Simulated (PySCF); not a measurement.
## Band-structure run, with input and output: Pb (part 3 of 3)

Continued. System: Pb (Fm-3m, 1 atom in the cell). Method: Kohn-Sham DFT of a periodic cell in Gaussian orbitals, r2SCAN, DZVP-MOLOPT-SR/GTH-PBE, no spin polarisation (PySCF 2.14.0); 7×7×7 k-mesh, fermi-dirac of 0.05 eV. The structure derives from an entry of the Crystallography Open Database. It belongs to a series of runs on one base structure; here: functional = r2SCAN.

Geometry of the input (Å; fractional positions):
```
0.0000  2.4750  2.4750
2.4750  0.0000  2.4750
2.4750  2.4750  0.0000
Pb 0.0000  0.0000  0.0000
```

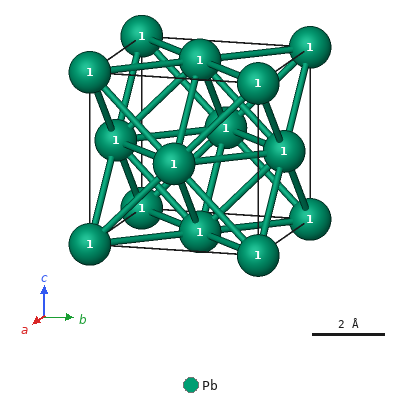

Fig. 1: The input geometry (ball-and-stick view of the cell 4 times as large as that of the calculation, set on its symmetry axes, seen slightly off an axis; atoms are numbered from 1 in the order of the input). An atom can appear more than once, as a periodic image.

## The program's output, continued
```
215:  0.571429,  0.285714,  0.714286    1/343
216:  0.571429,  0.285714,  0.857143    1/343
217:  0.571429,  0.428571, -0.000000    1/343
218:  0.571429,  0.428571,  0.142857    1/343
219:  0.571429,  0.428571,  0.285714    1/343
220:  0.571429,  0.428571,  0.428571    1/343
221:  0.571429,  0.428571,  0.571429    1/343
222:  0.571429,  0.428571,  0.714286    1/343
223:  0.571429,  0.428571,  0.857143    1/343
224:  0.571429,  0.571429,  0.000000    1/343
225:  0.571429,  0.571429,  0.142857    1/343
226:  0.571429,  0.571429,  0.285714    1/343
227:  0.571429,  0.571429,  0.428571    1/343
228:  0.571429,  0.571429,  0.571429    1/343
229:  0.571429,  0.571429,  0.714286    1/343
230:  0.571429,  0.571429,  0.857143    1/343
231:  0.571429,  0.714286, -0.000000    1/343
232:  0.571429,  0.714286,  0.142857    1/343
233:  0.571429,  0.714286,  0.285714    1/343
234:  0.571429,  0.714286,  0.428571    1/343
235:  0.571429,  0.714286,  0.571429    1/343
236:  0.571429,  0.714286,  0.714286    1/343
237:  0.571429,  0.714286,  0.857143    1/343
238:  0.571429,  0.857143,  0.000000    1/343
239:  0.571429,  0.857143,  0.142857    1/343
240:  0.571429,  0.857143,  0.285714    1/343
241:  0.571429,  0.857143,  0.428571    1/343
242:  0.571429,  0.857143,  0.571429    1/343
243:  0.571429,  0.857143,  0.714286    1/343
244:  0.571429,  0.857143,  0.857143    1/343
245:  0.714286, -0.000000, -0.000000    1/343
246:  0.714286, -0.000000,  0.142857    1/343
247:  0.714286, -0.000000,  0.285714    1/343
248:  0.714286, -0.000000,  0.428571    1/343
249:  0.714286, -0.000000,  0.571429    1/343
250:  0.714286,  0.000000,  0.714286    1/343
251:  0.714286, -0.000000,  0.857143    1/343
252:  0.714286,  0.142857, -0.000000    1/343
253:  0.714286,  0.142857,  0.142857    1/343
254:  0.714286,  0.142857,  0.285714    1/343
255:  0.714286,  0.142857,  0.428571    1/343
256:  0.714286,  0.142857,  0.571429    1/343
257:  0.714286,  0.142857,  0.714286    1/343
258:  0.714286,  0.142857,  0.857143    1/343
259:  0.714286,  0.285714, -0.000000    1/343
260:  0.714286,  0.285714,  0.142857    1/343
261:  0.714286,  0.285714,  0.285714    1/343
262:  0.714286,  0.285714,  0.428571    1/343
263:  0.714286,  0.285714,  0.571429    1/343
264:  0.714286,  0.285714,  0.714286    1/343
265:  0.714286,  0.285714,  0.857143    1/343
266:  0.714286,  0.428571, -0.000000    1/343
267:  0.714286,  0.428571,  0.142857    1/343
268:  0.714286,  0.428571,  0.285714    1/343
269:  0.714286,  0.428571,  0.428571    1/343
270:  0.714286,  0.428571,  0.571429    1/343
271:  0.714286,  0.428571,  0.714286    1/343
272:  0.714286,  0.428571,  0.857143    1/343
273:  0.714286,  0.571429, -0.000000    1/343
274:  0.714286,  0.571429,  0.142857    1/343
275:  0.714286,  0.571429,  0.285714    1/343
276:  0.714286,  0.571429,  0.428571    1/343
277:  0.714286,  0.571429,  0.571429    1/343
278:  0.714286,  0.571429,  0.714286    1/343
279:  0.714286,  0.571429,  0.857143    1/343
280:  0.714286,  0.714286,  0.000000    1/343
281:  0.714286,  0.714286,  0.142857    1/343
282:  0.714286,  0.714286,  0.285714    1/343
283:  0.714286,  0.714286,  0.428571    1/343
284:  0.714286,  0.714286,  0.571429    1/343
285:  0.714286,  0.714286,  0.714286    1/343
286:  0.714286,  0.714286,  0.857143    1/343
287:  0.714286,  0.857143, -0.000000    1/343
288:  0.714286,  0.857143,  0.142857    1/343
289:  0.714286,  0.857143,  0.285714    1/343
290:  0.714286,  0.857143,  0.428571    1/343
291:  0.714286,  0.857143,  0.571429    1/343
292:  0.714286,  0.857143,  0.714286    1/343
293:  0.714286,  0.857143,  0.857143    1/343
294:  0.857143, -0.000000, -0.000000    1/343
295:  0.857143,  0.000000,  0.142857    1/343
296:  0.857143,  0.000000,  0.285714    1/343
297:  0.857143, -0.000000,  0.428571    1/343
298:  0.857143,  0.000000,  0.571429    1/343
299:  0.857143, -0.000000,  0.714286    1/343
300:  0.857143, -0.000000,  0.857143    1/343
301:  0.857143,  0.142857, -0.000000    1/343
302:  0.857143,  0.142857,  0.142857    1/343
303:  0.857143,  0.142857,  0.285714    1/343
304:  0.857143,  0.142857,  0.428571    1/343
305:  0.857143,  0.142857,  0.571429    1/343
306:  0.857143,  0.142857,  0.714286    1/343
307:  0.857143,  0.142857,  0.857143    1/343
308:  0.857143,  0.285714,  0.000000    1/343
309:  0.857143,  0.285714,  0.142857    1/343
310:  0.857143,  0.285714,  0.285714    1/343
311:  0.857143,  0.285714,  0.428571    1/343
312:  0.857143,  0.285714,  0.571429    1/343
313:  0.857143,  0.285714,  0.714286    1/343
314:  0.857143,  0.285714,  0.857143    1/343
315:  0.857143,  0.428571, -0.000000    1/343
316:  0.857143,  0.428571,  0.142857    1/343
317:  0.857143,  0.428571,  0.285714    1/343
318:  0.857143,  0.428571,  0.428571    1/343
319:  0.857143,  0.428571,  0.571429    1/343
320:  0.857143,  0.428571,  0.714286    1/343
321:  0.857143,  0.428571,  0.857143    1/343
322:  0.857143,  0.571429,  0.000000    1/343
323:  0.857143,  0.571429,  0.142857    1/343
324:  0.857143,  0.571429,  0.285714    1/343
325:  0.857143,  0.571429,  0.428571    1/343
326:  0.857143,  0.571429,  0.571429    1/343
327:  0.857143,  0.571429,  0.714286    1/343
328:  0.857143,  0.571429,  0.857143    1/343
329:  0.857143,  0.714286, -0.000000    1/343
330:  0.857143,  0.714286,  0.142857    1/343
331:  0.857143,  0.714286,  0.285714    1/343
332:  0.857143,  0.714286,  0.428571    1/343
333:  0.857143,  0.714286,  0.571429    1/343
334:  0.857143,  0.714286,  0.714286    1/343
335:  0.857143,  0.714286,  0.857143    1/343
336:  0.857143,  0.857143, -0.000000    1/343
337:  0.857143,  0.857143,  0.142857    1/343
338:  0.857143,  0.857143,  0.285714    1/343
339:  0.857143,  0.857143,  0.428571    1/343
340:  0.857143,  0.857143,  0.571429    1/343
341:  0.857143,  0.857143,  0.714286    1/343
342:  0.857143,  0.857143,  0.857143    1/343

******** <class 'pyscf.scf.hf.SmearingKsymAdaptedKRKS_Scanner'> ********
method = SmearingKsymAdaptedKRKS_Scanner
initial guess = minao
damping factor = 0
level_shift factor = 0
DIIS = <class 'pyscf.scf.diis.CDIIS'>
diis_start_cycle = 1
diis_space = 8
diis_damp = 0
SCF conv_tol = 1e-07
SCF conv_tol_grad = None
SCF max_cycles = 60
direct_scf = True
direct_scf_tol = 1e-13

******** PBC SCF flags ********
N kpts (BZ) = 343
N kpts (IBZ) = 343
Exchange divergence treatment (exxdiv) = ewald
    madelung (= occupied orbital energy shift) = 0.07001976679070102
    Total energy shift due to Ewald probe charge = -1/2 * Nelec*madelung = -0.140039533581
DF object = <pyscf.pbc.df.fft.FFTDF object>
XC functionals = r2scan
small_rho_cutoff = 0
Uniform grid, mesh = [25 25 25]
Set gradient conv threshold to 0.000316228
nelec by numeric integration = 3.9999999999999982
init E= -3.50311803057434
    sigma = 0.00183747  Optimized mu = 0.218082919725  entropy = 0.0597210647471
nelec by numeric integration = 4.000000000000001
    Total E(T) = -3.56349922468181  Free energy = -3.56360896034665  E0 = -3.56355409251423
cycle= 1 E= -3.56349922468181  delta_E= -0.0604  |g|= 0.275  |ddm|= 28.9
    sigma = 0.00183747  Optimized mu = 0.213143761741  entropy = 0.0576996189633
nelec by numeric integration = 4.000000000000001
    Total E(T) = -3.56365444413345  Free energy = -3.56376046545231  E0 = -3.56370745479288
cycle= 2 E= -3.56365444413345  delta_E= -0.000155  |g|= 0.0264  |ddm|= 1.15
    sigma = 0.00183747  Optimized mu = 0.212938633065  entropy = 0.0575890398359
nelec by numeric integration = 4.000000000000002
    Total E(T) = -3.56365575937554  Free energy = -3.56376157750856  E0 = -3.56370866844205
cycle= 3 E= -3.56365575937554  delta_E= -1.32e-06  |g|= 0.000691  |ddm|= 0.129
    sigma = 0.00183747  Optimized mu = 0.212949371539  entropy = 0.0575908380641
nelec by numeric integration = 4.000000000000001
    Total E(T) = -3.56365575645889  Free energy = -3.56376157789611  E0 = -3.5637086671775
cycle= 4 E= -3.56365575645889  delta_E= 2.92e-09  |g|= 7.37e-06  |ddm|= 0.00218
    sigma = 0.00183747  Optimized mu = 0.212949396774  entropy = 0.057590814321
nelec by numeric integration = 4.000000000000002
    Total E(T) = -3.56365575650265  Free energy = -3.56376157789624  E0 = -3.56370866719944
Extra cycle  E= -3.56365575650265  delta_E= -4.38e-11  |g|= 6.02e-07  |ddm|= 3.53e-05
converged SCF energy = -3.56365575650265
ASE energy = -96.97201243 eV
levels (eV)
k  0.0000  0.0000  0.0000   -6.514 14.043 14.043 14.043 19.242 19.242 19.242
k  0.0000  0.0000  0.1429   -6.127 10.251 13.437 13.437 18.579 20.294 20.294
k  0.0000  0.0000  0.2857   -4.918 5.544 12.557 12.557 17.069 19.469 19.469
k  0.0000  0.0000  0.4286   -3.188 1.982 12.061 12.061 16.508 18.123 18.123
k  0.0000  0.0000  0.5714   -3.188 1.982 12.061 12.061 16.508 18.123 18.123
k  0.0000  0.0000  0.7143   -4.918 5.544 12.557 12.557 17.069 19.469 19.469
k  0.0000  0.0000  0.8571   -6.127 10.251 13.437 13.437 18.579 20.294 20.294
k -0.0000  0.1429  0.0000   -6.127 10.251 13.437 13.437 18.579 20.294 20.294
k -0.0000  0.1429  0.1429   -5.997 11.337 11.990 11.990 16.615 19.764 22.495
k  0.0000  0.1429  0.2857   -5.047 7.200 10.926 11.177 16.212 18.503 22.665
k -0.0000  0.1429  0.4286   -3.414 3.306 9.815 10.641 15.402 20.358 21.075
k -0.0000  0.1429  0.5714   -2.480 1.796 8.880 11.200 15.810 19.727 20.280
k  0.0000  0.1429  0.7143   -4.009 4.499 8.712 12.468 17.461 19.595 20.371
k -0.0000  0.1429  0.8571   -5.451 8.304 9.855 13.768 20.038 20.237 20.527
k -0.0000  0.2857  0.0000   -4.918 5.544 12.557 12.557 17.069 19.469 19.469
k -0.0000  0.2857  0.1429   -5.047 7.200 10.926 11.177 16.212 18.503 22.665
k -0.0000  0.2857  0.2857   -4.365 7.264 9.591 9.591 14.009 14.111 27.906
k  0.0000  0.2857  0.4286   -2.965 4.670 7.468 9.081 13.233 16.068 26.569
k  0.0000  0.2857  0.5714   -1.631 2.875 5.498 9.507 13.504 21.137 24.487
k  0.0000  0.2857  0.7143   -2.504 4.051 5.171 10.795 14.859 22.787 24.601
k -0.0000  0.2857  0.8571   -4.009 4.499 8.712 12.468 17.461 19.595 20.371
k -0.0000  0.4286  0.0000   -3.188 1.982 12.061 12.061 16.508 18.123 18.123
k  0.0000  0.4286  0.1429   -3.414 3.306 9.815 10.641 15.402 20.358 21.075
k  0.0000  0.4286  0.2857   -2.965 4.670 7.468 9.081 13.233 16.068 26.569
k -0.0000  0.4286  0.4286   -1.896 3.245 8.281 8.281 11.963 12.901 32.787
k  0.0000  0.4286  0.5714   -1.090 2.601 6.092 8.432 12.421 15.380 29.887
k  0.0000  0.4286  0.7143   -1.631 2.875 5.498 9.507 13.504 21.137 24.487
k  0.0000  0.4286  0.8571   -2.480 1.796 8.880 11.200 15.810 19.727 20.280
k -0.0000  0.5714  0.0000   -3.188 1.982 12.061 12.061 16.508 18.123 18.123
k  0.0000  0.5714  0.1429   -2.480 1.796 8.880 11.200 15.810 19.727 20.280
k -0.0000  0.5714  0.2857   -1.631 2.875 5.498 9.507 13.504 21.137 24.487
k -0.0000  0.5714  0.4286   -1.090 2.601 6.092 8.432 12.421 15.380 29.887
k -0.0000  0.5714  0.5714   -1.896 3.245 8.281 8.281 11.963 12.901 32.787
k -0.0000  0.5714  0.7143   -2.965 4.670 7.468 9.081 13.233 16.068 26.569
k  0.0000  0.5714  0.8571   -3.414 3.306 9.815 10.641 15.402 20.358 21.075
k -0.0000  0.7143  0.0000   -4.918 5.544 12.557 12.557 17.069 19.469 19.469
k  0.0000  0.7143  0.1429   -4.009 4.499 8.712 12.468 17.461 19.595 20.371
k  0.0000  0.7143  0.2857   -2.504 4.051 5.171 10.795 14.859 22.787 24.601
k -0.0000  0.7143  0.4286   -1.631 2.875 5.498 9.507 13.504 21.137 24.487
k -0.0000  0.7143  0.5714   -2.965 4.670 7.468 9.081 13.233 16.068 26.569
Mulliken charges [-0.]
nelec by numeric integration = 4.000000000000002
k  0.0000  0.0000  0.0000     -6.514   14.043   14.043   14.043   19.242   19.242   19.242   26.164
k  0.1000  0.0000  0.1000     -6.270   12.460   12.814   12.814   17.677   21.079   21.079   22.028
k  0.2000  0.0000  0.2000     -5.474    9.761   10.930   10.930   15.362   17.040   24.583   24.583
k  0.3000  0.0000  0.3000     -4.145    6.838    9.405    9.405   13.764   13.840   28.477   28.477
k  0.4000  0.0000  0.4000     -2.404    3.956    8.442    8.442   12.191   13.027   32.241   32.645
k  0.5000  0.0000  0.5000     -1.134    2.268    8.113    8.113   11.734   12.771   33.422   36.187
k  0.5000  0.1250  0.6250     -1.044    2.776    6.441    6.844   14.472   15.396   28.122   29.423
k  0.5000  0.2500  0.7500     -0.940    4.244    4.244    6.043   18.625   21.175   21.175   22.889
k  0.3750  0.3750  0.7500     -1.178    3.280    4.417    9.074   13.024   19.518   26.736   29.148
k  0.3125  0.3125  0.6250     -1.945    3.810    4.509   10.207   14.176   23.790   24.315   25.812
k  0.2500  0.2500  0.5000     -3.325    4.719    6.169   11.637   15.969   21.716   23.182   23.678
k  0.1875  0.1875  0.3750     -4.676    6.573    8.208   13.069   18.393   20.785   21.224   21.553
k  0.1250  0.1250  0.2500     -5.705    9.075   10.544   13.926   19.940   20.212   20.419   21.602
k  0.0625  0.0625  0.1250     -6.324   12.010   12.882   14.075   19.336   19.477   20.215   24.157
k  0.0000  0.0000  0.0000     -6.514   14.043   14.043   14.043   19.242   19.242   19.242   26.164
k  0.1000  0.1000  0.1000     -6.331   11.746   13.707   13.707   19.089   19.869   19.869   24.927
k  0.2000  0.2000  0.2000     -5.737    8.283   13.058   13.058   17.852   20.399   20.399   24.245
k  0.3000  0.3000  0.3000     -4.757    5.120   12.487   12.487   16.977   19.289   19.289   26.681
k  0.4000  0.4000  0.4000     -3.523    2.539   12.122   12.122   16.566   18.293   18.293   30.390
k  0.5000  0.5000  0.5000     -2.737    1.298   11.997   11.997   16.451   17.944   17.944   32.885
k  0.5312  0.4375  0.5312     -2.600    1.477   10.350   11.526   16.554   18.675   18.834   29.994
k  0.5625  0.3750  0.5625     -2.205    2.007    7.743   10.589   14.886   21.059   21.750   27.037
k  0.5938  0.3125  0.5938     -1.633    2.837    5.382    9.704   13.692   22.134   24.058   26.837
k  0.6250  0.2500  0.6250     -1.178    3.280    4.417    9.074   13.024   19.518   26.736   29.148
k  0.5625  0.2500  0.6875     -1.080    3.524    4.533    7.364   15.565   19.679   24.929   25.225
k  0.5000  0.2500  0.7500     -0.940    4.244    4.244    6.043   18.625   21.175   21.175   22.889
k  0.5000  0.3000  0.7000     -1.211    3.571    4.834    6.937   17.974   20.053   22.267   24.309
k  0.5000  0.3500  0.6500     -1.765    2.635    6.325    8.517   17.142   18.837   24.466   25.122
k  0.5000  0.4000  0.6000     -2.280    1.905    8.339   10.199   16.827   17.996   22.585   27.210
k  0.5000  0.4500  0.5500     -2.620    1.451   10.573   11.526   17.333   17.360   19.177   30.204
k  0.5000  0.5000  0.5000     -2.737    1.298   11.997   11.997   16.451   17.944   17.944   32.885
k  0.4750  0.4750  0.5500     -2.649    1.413   10.837   11.681   16.826   18.159   18.527   30.612
k  0.4500  0.4500  0.6000     -2.391    1.754    8.788   10.977   15.526   20.048   20.545   28.147
k  0.4250  0.4250  0.6500     -1.989    2.309    6.740   10.213   14.338   22.196   22.572   26.312
k  0.4000  0.4000  0.7000     -1.515    3.020    4.994    9.554   13.520   21.667   24.688   27.304
k  0.3750  0.3750  0.7500     -1.178    3.280    4.417    9.074   13.024   19.518   26.736   29.148
k  0.6250  0.2500  0.6250     -1.178    3.280    4.417    9.074   13.024   19.518   26.736   29.148
k  0.5833  0.1667  0.5833     -1.087    2.721    5.664    8.546   12.532   16.199   29.144   31.756
k  0.5417  0.0833  0.5417     -1.113    2.382    7.189    8.222   12.151   13.691   31.768   34.504
k  0.5000  0.0000  0.5000     -1.134    2.268    8.113    8.113   11.734   12.771   33.422   36.187
```

## Results in brief

- outcome: converged
- space group (tolerance 0.01 Å): Fm-3m (225)
- electrons treated: 4
- free energy: −96.9749 eV
- total energy: −96.9720 eV
- Fermi energy: 5.795 eV
- gap on the k-point mesh: none (metallic)
- hardware: 4 threads of AMD EPYC 7571, 176 GiB of memory available, shared host

Spin–orbit coupling is left out, which matters for Pb.
